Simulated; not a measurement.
# CaSb2: geometry relaxation (part 1 of 2)

The run: geometry relaxation of CaSb2 (P2₁/m, 6 atoms in the cell). Method and program: DFT r2SCAN, scalar-relativistic, plane waves, PAW, no spin polarisation.

The structure derives from a Materials Project entry.

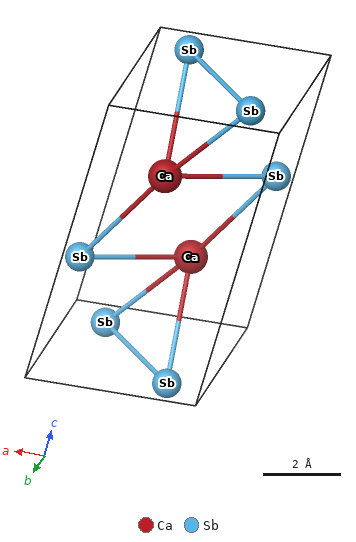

**Figure 1.** The structure as given in the input (ball-and-stick view of the cell of the calculation, seen at an oblique angle).

Results in brief:

| quantity | value |
| --- | --- |
| outcome | converged |
| space group (tolerance 0.01 Å) | P2₁/m (11) |
| electrons treated | 80 |
| free energy | −29644.1877 eV |
| Fermi energy | 9.546 eV |
| gap on the k-point mesh | none (metallic) |
| pressure | 0.00 GPa |
| final volume | 176.03 Å³ |
| largest force (length of the vector) at the end | 0.003 eV/Å |
| final cell | a = 4.757 Å, b = 4.194 Å, c = 9.201 Å, α = 90.00°, β = 106.52°, γ = 90.00° |
| hardware | 4 threads of Arm Neoverse V1, 24 GiB of memory available, shared host |
| wall time | 6.4 min (CPU time 25 min) |
| peak memory | 1.3 GiB |

The input:
```yaml
crystal:
  lattice:
    - [4.6697307611, 0.0, -0.0742754453]
    - [0.0, 4.2895247406, 0.0]
    - [-2.1563119494, 0.0, 8.6174055755]
  atoms:
    - { symbol: Ca, position: [0.3974951725, 0.25, 0.2910480332] }
    - { symbol: Ca, position: [0.6025048275, 0.75, 0.7089519668] }
    - { symbol: Sb, position: [0.7624710898, 0.25, 0.0133399935] }
    - { symbol: Sb, position: [0.2375289102, 0.75, 0.9866600065] }
    - { symbol: Sb, position: [0.0597363653, 0.25, 0.6215150106] }
    - { symbol: Sb, position: [0.9402636347, 0.75, 0.3784849894] }
basis:
  ecutwfc: 500
kpoints:
  mp_grid: { grid: [8, 8, 4] }
hamiltonian:
  xc: r2scan
scf:
  occupations: { method: gaussian, width: 0.1 }
output:
  forces: true
  stress: true
  eigenvalues: true
relax:
  adjacent_minimum: "off"
  f_tol: 0.005
  max_steps: 50
  cell: { stress_tol: 0.05 }
```

Run as:
```bash
dft run input.yaml --threads 4 --pin off --max-ram 10240MiB --backend cpu --events-out ev --progress --plain --runs-dir out
```

Log:
```
Engine: dft, aarch64-unknown-linux-gnu
Pseudopotentials: kind: paw
Pseudopotential: Ca, paw, valence charge 10, recommended cutoff 500 eV (meta_gga), Ca.paw
Pseudopotential: Sb, paw, valence charge 15, recommended cutoff 500 eV (meta_gga), Sb.paw
Functional definition: r2SCAN
  parameter k0 = 0.174
  parameter k1 = 0.065
  parameter a1 = 4.9479
  exchange = r2scan_x(k0 = k0, k1 = k1, a1 = a1)
  correlation = r2scan_c
Crystal: 6 atoms, lattice volume = 171.928 Å³
Basis set: ecut = 500 eV, 4369 PW (Γ), exchange–correlation on 144×128×288 points (64 copies of the dense FFT grid, shifted against one another)
Bands: 48, of which v1, the nominal top of the filled ones, is band 40 counted from 1 (39 counted from 0)
Symmetry: 4 space group operations
Space group: P21/m (ITA 11), of the structure as read, at distance tolerance 5.6e-5 Å
k-points: 90 of 256
Non-local potential: Ca, projectors of the file, l = 0: 3, l = 1: 2, l = 2: 2
Non-local potential: Sb, projectors of the file, l = 0: 2, l = 1: 2, l = 2: 2, l = 3: 2
PAW form: soft (Blöchl's): semilocal exchange-correlation on the pseudo side does not see the compensation charge
PAW frozen core: Ca, regenerated for the run's functional (the file was generated under x = pbe(κ = 0.804, μ = 0.2195149727645171), c = pbe(β = 0.06672455060314922))
PAW frozen core: Sb, regenerated for the run's functional (the file was generated under x = pbe(κ = 0.804, μ = 0.2195149727645171), c = pbe(β = 0.06672455060314922))
PAW one-centre angular grid: Ca, 302 points (default); XC on 160 Gauss nodes
PAW one-centre angular grid: Sb, 590 points (default); XC on 160 Gauss nodes
Initial density: superposition of atomic densities (neutral atoms: chi_scale 0, normalization atom), corrected by the library's trained network
Initial wavefunctions: pseudopotential atomic-orbital guess
Functional: x = r2scan, c = r2scan; τ floored in thin density (d = 2e-4 eV/Å³)
SCF iter   1: F=—  HF=-29643.998077 eV  |F-HF|=—  |Δ(HF+E_count)|=         —  Δρ=5.61e-3  dr2=7.12e-2  dr2_τ=8.27e-3  ethr=1.77e-3  ⟨swp⟩=12.1  Hψ=21501  notcnv=0
preconditioner: auto → Kerker (q_TF=auto, 2.402 Å⁻¹)  [metal: Δε(μ)=0.065 eV  Ē_g=7.451 eV  σ=0.100 eV  W_gap=0.35  n_scr=44 (ndim 8)  ℏωp=13.9 eV  f_vac=0.000  D(μ)=1.35/eV (n_scr^D=2)]
SCF iter   2: F=—  HF=-29644.129460 eV  |F-HF|=—  |Δ(HF+E_count)|=   1.31e-1  Δρ=3.52e-3  dr2=3.91e-2  dr2_τ=2.76e-4  ethr=8.91e-5  ⟨swp⟩=2.0  Hψ=7155  notcnv=0  defer=226
SCF iter   3: F=—  HF=-29644.124317 eV  |F-HF|=—  |Δ(HF+E_count)|=   5.14e-3  Δρ=7.14e-4  dr2=2.75e-3  dr2_τ=1.52e-4  ethr=4.89e-5  ⟨swp⟩=2.1  Hψ=6201  notcnv=0  defer=226
SCF iter   4: F=—  HF=-29644.124542 eV  |F-HF|=—  |Δ(HF+E_count)|=   2.24e-4  Δρ=2.48e-4  dr2=3.80e-4  dr2_τ=5.56e-6  ethr=3.43e-6  ⟨swp⟩=2.0  Hψ=4911  notcnv=0  defer=226
SCF iter   5: F=—  HF=-29644.124541 eV  |F-HF|=—  |Δ(HF+E_count)|=   3.19e-7  Δρ=7.95e-5  dr2=4.57e-5  dr2_τ=3.65e-7  ethr=4.76e-7  ⟨swp⟩=2.8  Hψ=6892  notcnv=0  defer=226
SCF iter   6: F=—  HF=-29644.124637 eV  |F-HF|=—  |Δ(HF+E_count)|=   9.55e-5  Δρ=4.28e-5  dr2=8.95e-6  dr2_τ=1.03e-7  ethr=5.71e-8  ⟨swp⟩=2.0  Hψ=5376  notcnv=0  defer=226
SCF iter   7: F=—  HF=-29644.124638 eV  |F-HF|=—  |Δ(HF+E_count)|=   8.64e-7  Δρ=1.15e-5  dr2=5.28e-7  dr2_τ=2.22e-8  ethr=1.12e-8  ⟨swp⟩=2.0  Hψ=5255  notcnv=0  defer=226
SCF iter   8: F=-29644.124638 eV  HF=-29644.124638 eV  |F-HF|=8.48e-9  |Δ(HF+E_count)|=   1.30e-7  Δρ=3.83e-6  dr2=5.08e-8  dr2_τ=7.18e-10  ethr=1.25e-10  ⟨swp⟩=13.5  Hψ=20450  notcnv=0
SCF 1 converged in 8 iterations: F = -29644.124638 eV  dr2 = 5.08e-8
  greatest PAW one-centre occupation: 0.994 electrons in one spin orbital (limit 2), on the Ca atom at site 1 (counted from 0), in its partial waves of l = 0
relax step   1: F+E_penalty+E_count = -29644.12463779 eV  Δ(F+E_penalty+E_count) = +0.000e0 eV  max|allowed force component| = 2.420e-1 eV/Å  Δτ_max = 0.0000 Å  P = -0.540 GPa  Ω = 171.928 Å³  (8 SCF iters, dr2 threshold 1.00e-7 eV, accepted)
Crystal: 6 atoms, lattice volume = 170.305 Å³
Basis set: ecut = 500 eV, 4355 PW (Γ), exchange–correlation on 144×128×288 points (64 copies of the dense FFT grid, shifted against one another)
Initial density: handed on by an earlier stage of this run
Initial wavefunctions: those handed on with the density
iter 1 solved again at ethr=7.67e-5 eV; its pass at ethr=3.10e-3 eV (dr2=6.13e-2 eV) is discarded
SCF iter   1: F=—  HF=-29644.013630 eV  |F-HF|=—  |Δ(HF+E_count)|=         —  Δρ=2.56e-3  dr2=6.12e-2  dr2_τ=1.83e-1  ethr=7.67e-5  ⟨swp⟩=1.0  Hψ=26282  notcnv=0
preconditioner: auto → Kerker (q_TF=auto, 2.405 Å⁻¹)  [metal: Δε(μ)=0.046 eV  Ē_g=7.437 eV  σ=0.100 eV  W_gap=0.26  n_scr=44 (ndim 8)  ℏωp=13.9 eV  f_vac=0.000  D(μ)=1.48/eV (n_scr^D=2)]
SCF iter   2: F=—  HF=-29644.144908 eV  |F-HF|=—  |Δ(HF+E_count)|=   1.31e-1  Δρ=1.96e-3  dr2=3.88e-2  dr2_τ=1.55e-4  ethr=7.65e-5  ⟨swp⟩=2.0  Hψ=8640  notcnv=0
SCF iter   3: F=—  HF=-29644.139962 eV  |F-HF|=—  |Δ(HF+E_count)|=   4.95e-3  Δρ=7.60e-4  dr2=7.19e-3  dr2_τ=1.81e-4  ethr=4.85e-5  ⟨swp⟩=1.9  Hψ=4677  notcnv=0
SCF iter   4: F=—  HF=-29644.139143 eV  |F-HF|=—  |Δ(HF+E_count)|=   8.18e-4  Δρ=7.35e-4  dr2=9.94e-4  dr2_τ=3.49e-5  ethr=8.98e-6  ⟨swp⟩=2.0  Hψ=5016  notcnv=0
SCF iter   5: F=—  HF=-29644.139193 eV  |F-HF|=—  |Δ(HF+E_count)|=   4.96e-5  Δρ=1.54e-4  dr2=1.58e-4  dr2_τ=9.94e-7  ethr=1.24e-6  ⟨swp⟩=2.0  Hψ=7675  notcnv=0
SCF iter   6: F=—  HF=-29644.139298 eV  |F-HF|=—  |Δ(HF+E_count)|=   1.05e-4  Δρ=7.61e-5  dr2=1.90e-5  dr2_τ=4.32e-7  ethr=1.98e-7  ⟨swp⟩=2.2  Hψ=5650  notcnv=0
SCF iter   7: F=—  HF=-29644.139299 eV  |F-HF|=—  |Δ(HF+E_count)|=   1.17e-6  Δρ=4.95e-5  dr2=5.98e-6  dr2_τ=1.66e-7  ethr=2.38e-8  ⟨swp⟩=2.0  Hψ=5428  notcnv=0
SCF iter   8: F=-29644.139299 eV  HF=-29644.139299 eV  |F-HF|=6.64e-8  |Δ(HF+E_count)|=   2.61e-7  Δρ=1.20e-5  dr2=4.09e-7  dr2_τ=6.34e-9  ethr=7.50e-10  ⟨swp⟩=6.4  Hψ=20848  notcnv=0
SCF 2 converged in 8 iterations: F = -29644.139299 eV  dr2 = 4.09e-7
[... from here on the iterations of each SCF are left out, up to the last one ...]
relax step   2: F+E_penalty+E_count = -29644.13929892 eV  Δ(F+E_penalty+E_count) = -1.466e-2 eV  max|allowed force component| = 1.933e-1 eV/Å  Δτ_max = 0.0540 Å  P = +0.499 GPa  Ω = 170.305 Å³  energy of the carried Pulay correction = +1.197e-4 eV  (8 SCF iters, dr2 threshold 6.00e-7 eV, accepted)
Crystal: 6 atoms, lattice volume = 171.364 Å³
Basis set: ecut = 500 eV, 4389 PW (Γ), exchange–correlation on 144×128×288 points (64 copies of the dense FFT grid, shifted against one another)
preconditioner: auto → Kerker (q_TF=auto, 2.403 Å⁻¹)  [metal: Δε(μ)=0.023 eV  Ē_g=7.410 eV  σ=0.100 eV  W_gap=0.13  n_scr=44 (ndim 8)  ℏωp=13.9 eV  f_vac=0.000  D(μ)=1.47/eV (n_scr^D=2)]
SCF 3 converged in 7 iterations: F = -29644.146641 eV  dr2 = 8.98e-8
relax step   3: F+E_penalty+E_count = -29644.14664143 eV  Δ(F+E_penalty+E_count) = -7.343e-3 eV  max|allowed force component| = 5.737e-2 eV/Å  Δτ_max = 0.0154 Å  P = +0.148 GPa  Ω = 171.364 Å³  energy of the carried Pulay correction = +4.144e-5 eV  (7 SCF iters, dr2 threshold 6.00e-7 eV, accepted)
Crystal: 6 atoms, lattice volume = 173.625 Å³
Basis set: ecut = 500 eV, 4445 PW (Γ), exchange–correlation on 144×128×288 points (64 copies of the dense FFT grid, shifted against one another)
preconditioner: auto → Kerker (q_TF=auto, 2.398 Å⁻¹)  [metal: Δε(μ)=0.028 eV  Ē_g=7.374 eV  σ=0.100 eV  W_gap=0.16  n_scr=44 (ndim 8)  ℏωp=13.8 eV  f_vac=0.000  D(μ)=1.32/eV (n_scr^D=2)]
SCF 4 converged in 8 iterations: F = -29644.150524 eV  dr2 = 6.38e-8
relax step   4: F+E_penalty+E_count = -29644.15052419 eV  Δ(F+E_penalty+E_count) = -3.883e-3 eV  max|allowed force component| = 1.206e-1 eV/Å  Δτ_max = 0.0302 Å  P = -0.333 GPa  Ω = 173.625 Å³  energy of the carried Pulay correction = -1.240e-4 eV  (8 SCF iters, dr2 threshold 2.06e-7 eV, accepted)
Crystal: 6 atoms, lattice volume = 173.226 Å³
Basis set: ecut = 500 eV, 4423 PW (Γ), exchange–correlation on 144×128×288 points (64 copies of the dense FFT grid, shifted against one another)
preconditioner: auto → Kerker (q_TF=auto, 2.399 Å⁻¹)  [metal: Δε(μ)=0.009 eV  Ē_g=7.362 eV  σ=0.100 eV  W_gap=0.05  n_scr=44 (ndim 8)  ℏωp=13.8 eV  f_vac=0.000  D(μ)=1.51/eV (n_scr^D=2)]
SCF 5 converged in 8 iterations: F = -29644.158356 eV  dr2 = 8.81e-8
relax step   5: F+E_penalty+E_count = -29644.15835568 eV  Δ(F+E_penalty+E_count) = -7.831e-3 eV  max|allowed force component| = 1.574e-1 eV/Å  Δτ_max = 0.0508 Å  P = -0.081 GPa  Ω = 173.226 Å³  energy of the carried Pulay correction = -9.492e-5 eV  (8 SCF iters, dr2 threshold 6.00e-7 eV, accepted)
Crystal: 6 atoms, lattice volume = 175.701 Å³
Basis set: ecut = 500 eV, 4495 PW (Γ), exchange–correlation on 144×128×288 points (64 copies of the dense FFT grid, shifted against one another)
preconditioner: auto → Kerker (q_TF=auto, 2.393 Å⁻¹)  [metal: Δε(μ)=0.008 eV  Ē_g=7.289 eV  σ=0.100 eV  W_gap=0.04  n_scr=44 (ndim 8)  ℏωp=13.7 eV  f_vac=0.000  D(μ)=0.79/eV (n_scr^D=2)]
the search or the solves at the SCF's close seem to have found levels that the self-consistency loop had missed (the run counts 1). By its estimate they hold under 1e-12 electrons; where the run keeps them, the occupations were computed again with them
SCF 6 converged in 9 iterations: F = -29644.065414 eV  dr2 = 5.49e-7
relax step   6: F+E_penalty+E_count = -29644.06541435 eV  Δ(F+E_penalty+E_count) = +9.294e-2 eV  max|allowed force component| = 9.650e-1 eV/Å  Δτ_max = 0.1920 Å  P = +1.140 GPa  Ω = 175.701 Å³  energy of the carried Pulay correction = -2.739e-4 eV  (9 SCF iters, dr2 threshold 6.00e-7 eV, rejected (line search))
Crystal: 6 atoms, lattice volume = 174.561 Å³
preconditioner: auto → Kerker (q_TF=auto, 2.396 Å⁻¹)  [metal: Δε(μ)=0.015 eV  Ē_g=7.267 eV  σ=0.100 eV  W_gap=0.08  n_scr=44 (ndim 8)  ℏωp=13.8 eV  f_vac=0.000  D(μ)=1.40/eV (n_scr^D=2)]
SCF 7 converged in 12 iterations: F = -29644.168417 eV  dr2 = 1.33e-11
relax step   7: F+E_penalty+E_count = -29644.16841729 eV  Δ(F+E_penalty+E_count) = -1.006e-2 eV  max|allowed force component| = 1.009e-1 eV/Å  Δτ_max = 0.0636 Å  P = -0.034 GPa  Ω = 174.561 Å³  energy of the carried Pulay correction = -1.918e-4 eV  (12 SCF iters, accepted)
Crystal: 6 atoms, lattice volume = 176.294 Å³
preconditioner: auto → Kerker (q_TF=auto, 2.392 Å⁻¹)  [metal: Δε(μ)=0.045 eV  Ē_g=7.362 eV  σ=0.100 eV  W_gap=0.24  n_scr=44 (ndim 8)  ℏωp=13.7 eV  f_vac=0.000  D(μ)=0.72/eV (n_scr^D=2)]
SCF 8 converged in 8 iterations: F = -29644.180915 eV  dr2 = 4.24e-7
relax step   8: F+E_penalty+E_count = -29644.18091466 eV  Δ(F+E_penalty+E_count) = -1.250e-2 eV  max|allowed force component| = 6.671e-2 eV/Å  Δτ_max = 0.0553 Å  P = -0.067 GPa  Ω = 176.294 Å³  energy of the carried Pulay correction = -3.165e-4 eV  (8 SCF iters, dr2 threshold 6.00e-7 eV, accepted)
Crystal: 6 atoms, lattice volume = 175.907 Å³
Basis set: ecut = 500 eV, 4501 PW (Γ), exchange–correlation on 144×128×288 points (64 copies of the dense FFT grid, shifted against one another)
preconditioner: auto → Kerker (q_TF=auto, 2.393 Å⁻¹)  [metal: Δε(μ)=0.046 eV  Ē_g=7.363 eV  σ=0.100 eV  W_gap=0.25  n_scr=44 (ndim 8)  ℏωp=13.7 eV  f_vac=0.000  D(μ)=0.72/eV (n_scr^D=2)]
SCF 9 converged in 8 iterations: F = -29644.184170 eV  dr2 = 2.19e-7
relax step   9: F+E_penalty+E_count = -29644.18416973 eV  Δ(F+E_penalty+E_count) = -3.255e-3 eV  max|allowed force component| = 7.952e-2 eV/Å  Δτ_max = 0.0451 Å  P = +0.003 GPa  Ω = 175.907 Å³  energy of the carried Pulay correction = -2.887e-4 eV  (8 SCF iters, dr2 threshold 6.00e-7 eV, accepted)
Crystal: 6 atoms, lattice volume = 175.541 Å³
Basis set: ecut = 500 eV, 4487 PW (Γ), exchange–correlation on 144×128×288 points (64 copies of the dense FFT grid, shifted against one another)
preconditioner: auto → Kerker (q_TF=auto, 2.393 Å⁻¹)  [metal: Δε(μ)=0.046 eV  Ē_g=7.371 eV  σ=0.100 eV  W_gap=0.25  n_scr=44 (ndim 8)  ℏωp=13.7 eV  f_vac=0.000  D(μ)=0.87/eV (n_scr^D=2)]
SCF 10 converged in 8 iterations: F = -29644.183994 eV  dr2 = 1.42e-7
relax step  10: F+E_penalty+E_count = -29644.18399373 eV  Δ(F+E_penalty+E_count) = +1.760e-4 eV  max|allowed force component| = 7.864e-2 eV/Å  Δτ_max = 0.0345 Å  P = +0.015 GPa  Ω = 175.541 Å³  energy of the carried Pulay correction = -2.624e-4 eV  (8 SCF iters, dr2 threshold 3.95e-7 eV, rejected (line search))
Crystal: 6 atoms, lattice volume = 175.873 Å³
preconditioner: auto → Kerker (q_TF=auto, 2.393 Å⁻¹)  [metal: Δε(μ)=0.031 eV  Ē_g=7.369 eV  σ=0.100 eV  W_gap=0.17  n_scr=44 (ndim 8)  ℏωp=13.7 eV  f_vac=0.000  D(μ)=0.72/eV (n_scr^D=2)]
SCF 11 converged in 11 iterations: F = -29644.186988 eV  dr2 = 5.34e-11
relax step  11: F+E_penalty+E_count = -29644.18698832 eV  Δ(F+E_penalty+E_count) = -2.819e-3 eV  max|allowed force component| = 2.178e-2 eV/Å  Δτ_max = 0.0116 Å  P = +0.015 GPa  Ω = 175.873 Å³  energy of the carried Pulay correction = -2.863e-4 eV  (11 SCF iters, accepted)
Crystal: 6 atoms, lattice volume = 176.107 Å³
preconditioner: auto → Kerker (q_TF=auto, 2.392 Å⁻¹)  [metal: Δε(μ)=0.037 eV  Ē_g=7.370 eV  σ=0.100 eV  W_gap=0.21  n_scr=44 (ndim 8)  ℏωp=13.7 eV  f_vac=0.000  D(μ)=0.74/eV (n_scr^D=2)]
SCF 12 converged in 8 iterations: F = -29644.187247 eV  dr2 = 3.30e-9
relax step  12: F+E_penalty+E_count = -29644.18724748 eV  Δ(F+E_penalty+E_count) = -2.592e-4 eV  max|allowed force component| = 8.693e-3 eV/Å  Δτ_max = 0.0088 Å  P = -0.010 GPa  Ω = 176.107 Å³  energy of the carried Pulay correction = -3.030e-4 eV  (8 SCF iters, dr2 threshold 2.96e-8 eV, accepted)
Crystal: 6 atoms, lattice volume = 176.046 Å³
preconditioner: auto → Kerker (q_TF=auto, 2.392 Å⁻¹)  [metal: Δε(μ)=0.031 eV  Ē_g=7.370 eV  σ=0.100 eV  W_gap=0.18  n_scr=44 (ndim 8)  ℏωp=13.7 eV  f_vac=0.000  D(μ)=0.74/eV (n_scr^D=2)]
SCF 13 converged in 7 iterations: F = -29644.187265 eV  dr2 = 2.17e-9
relax step  13: F+E_penalty+E_count = -29644.18726511 eV  Δ(F+E_penalty+E_count) = -1.762e-5 eV  max|allowed force component| = 8.400e-3 eV/Å  Δτ_max = 0.0016 Å  P = +0.004 GPa  Ω = 176.046 Å³  energy of the carried Pulay correction = -2.986e-4 eV  (7 SCF iters, dr2 threshold 4.72e-9 eV, accepted)
Crystal: 6 atoms, lattice volume = 176.028 Å³
Basis set: ecut = 500 eV, 4491 PW (Γ), exchange–correlation on 144×128×288 points (64 copies of the dense FFT grid, shifted against one another)
preconditioner: auto → Kerker (q_TF=auto, 2.392 Å⁻¹)  [metal: Δε(μ)=0.031 eV  Ē_g=7.371 eV  σ=0.100 eV  W_gap=0.17  n_scr=44 (ndim 8)  ℏωp=13.7 eV  f_vac=0.000  D(μ)=0.74/eV (n_scr^D=2)]
SCF 14 converged in 6 iterations: F = -29644.187262 eV  dr2 = 1.02e-9
relax step  14: F+E_penalty+E_count = -29644.18726173 eV  Δ(F+E_penalty+E_count) = +3.378e-6 eV  max|allowed force component| = 2.780e-3 eV/Å  Δτ_max = 0.0014 Å  P = +0.000 GPa  Ω = 176.028 Å³  energy of the carried Pulay correction = -2.974e-4 eV  (6 SCF iters, dr2 threshold 4.41e-9 eV, accepted)
Initial wavefunctions: pseudopotential atomic-orbital guess (no wavefunctions were taken with the density)
iter 1 solved again at ethr=2.18e-7 eV; its pass at ethr=3.10e-3 eV (dr2=1.75e-4 eV) is discarded
SCF iter   1: F=—  HF=-29644.187611 eV  |F-HF|=—  |Δ(HF+E_count)|=         —  Δρ=4.15e-5  dr2=2.40e-7  dr2_τ=1.80e-6  ethr=2.18e-7  ⟨swp⟩=3.9  Hψ=32803  notcnv=0
SCF iter   2: F=—  HF=-29644.187711 eV  |F-HF|=—  |Δ(HF+E_count)|=   1.00e-4  Δρ=2.20e-5  dr2=7.00e-8  dr2_τ=1.30e-7  ethr=3.00e-10  ⟨swp⟩=2.3  Hψ=7980  notcnv=0
SCF iter   3: F=—  HF=-29644.187712 eV  |F-HF|=—  |Δ(HF+E_count)|=   5.28e-7  Δρ=7.16e-7  dr2=6.26e-10  dr2_τ=1.60e-10  ethr=8.75e-11  ⟨swp⟩=2.0  Hψ=7926  notcnv=0
SCF iter   4: F=—  HF=-29644.187712 eV  |F-HF|=—  |Δ(HF+E_count)|=   1.63e-9  Δρ=2.62e-7  dr2=1.82e-10  dr2_τ=4.94e-12  ethr=1.00e-12  ⟨swp⟩=9.2  Hψ=20282  notcnv=0
SCF iter   5: F=-29644.187712 eV  HF=-29644.187712 eV  |F-HF|=2.18e-11  |Δ(HF+E_count)|=  8.73e-11  Δρ=8.10e-8  dr2=3.39e-11  dr2_τ=4.03e-13  ethr=1.00e-12  ⟨swp⟩=5.0  Hψ=13654  notcnv=0
SCF 15 converged in 5 iterations: F = -29644.187712 eV  dr2 = 3.39e-11
relax step  15: F+E_penalty+E_count = -29644.18771185 eV  Δ(F+E_penalty+E_count) = -4.501e-4 eV  max|allowed force component| = 2.793e-3 eV/Å  Δτ_max = 0.0000 Å  P = +0.003 GPa  Ω = 176.028 Å³  stress off target by 2.39e-2 GPa  SCF on the basis re-selected at this cell (its energy is not comparable with the rows above)  (5 SCF iters)
```

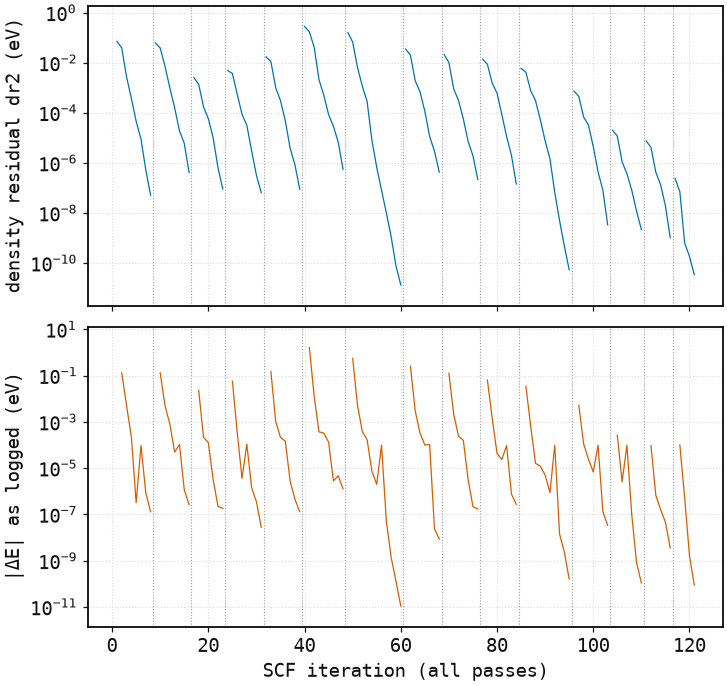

**Figure 2.** Convergence of the self-consistent field: density residual dr2 and size of the energy change against the SCF iteration. The dotted lines part the SCF passes of the relaxation: geometry steps, rejected trials and re-solves on a re-selected basis. The 15 passes take 5 to 12 iterations each, 121 in all.
